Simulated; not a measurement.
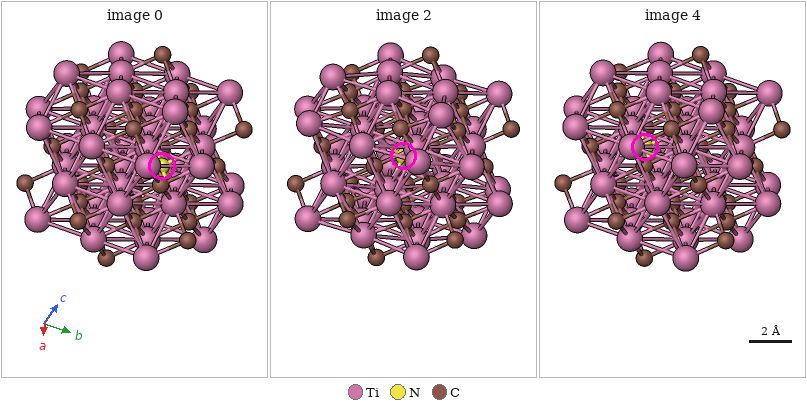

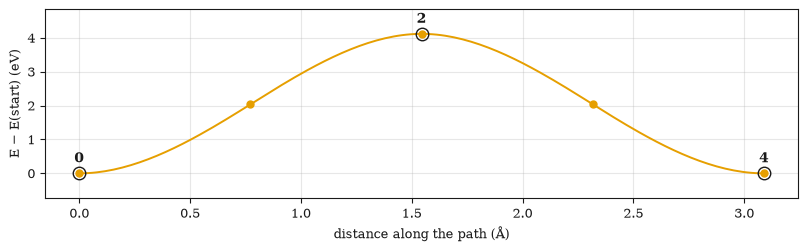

NEB run on a defect cell of composition Ti$_{8}$C$_{6}$N (15 atoms in the cell). Images are numbered from 0 (start) to 4 (end). The picture is a ball-and-stick view of the atoms within 5.7 Å of the middle of the path, seen from a free direction. The moving atom is ringed, with any periodic copies. Bonds to atoms that aren't drawn are left out.

The calculation used DFT PBE, scalar-relativistic, plane waves, PAW. Set-up: plane-wave cutoff 420 eV; k-point mesh 5 × 5 × 5; Gaussian smearing 0.1 eV; 3 movable images; climbing image.

> Describe the mechanism and the energy profile.

The N atom travels furthest, 3.06 Å from end to end, along −b, on a straight line. At the highest image its nearest neighbour (Ti) is 1.78 Å away, against 2.16 Å at the start, and the surrounding atoms stand up to 0.21 Å off the mean of their end positions. The barrier is about 4.12 eV in both directions, with image 2 at the top; the ends have the same energy. The band converged in 5 iterations, with a climbing image at the top.

Limits of the set-up: the cell has an odd number of electrons but was run without spin polarisation; the periodic images lie only 6.1 Å apart, so the values are limited by the cell's size.

The run took 7.2 min on 4 threads of Arm Neoverse V2, on a shared host, peak memory 2.5 GiB.
